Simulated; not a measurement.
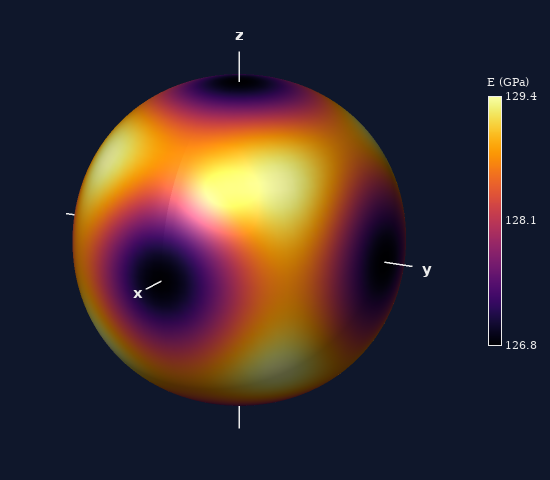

Plotted: Young's modulus as a surface whose radius and colour give its value in each direction for MgS, space group Fm-3m (No. 225).

Starting cell:
```yaml
crystal:
  lattice:
    - [0.00000, 2.60165, 2.60165]
    - [2.60165, 0.00000, 2.60165]
    - [2.60165, 2.60165, 0.00000]
  atoms:
    - { symbol: S, position: [0.50000, 0.50000, 0.50000] }
    - { symbol: Mg, position: [0.00000, 0.00000, 0.00000] }
```

Computed with an electronic-structure code: plane-wave DFT, no spin polarisation; elastic constants in Voigt order on the axes of the given cell. Level: PBEsol.

```csv
setting,value
k mesh,8×8×8
occupations,fixed
potentials,built-in PAW
wave cutoff,420 eV
density cutoff,1680 eV
program settings,"xc grid level 2, xc grid task forces"
```

Q: Between which limits does E lie over all directions?

A: Over all directions E runs from 127 to 129 GPa, a ratio of 1.02, so the solid is nearly isotropic.

Q: What is E along the Cartesian axes and along their diagonal?

A: E is 127 GPa along x, y and z alike, and 129 GPa along the body diagonal x + y + z.

Time and hardware: the PBEsol elastic-constant run behind this (2 atoms in its input) needed 4.2 s of wall time on 2 threads of Arm Neoverse V1, with a peak memory of 0.32 GiB. The host was shared with other jobs. The program was a development build.
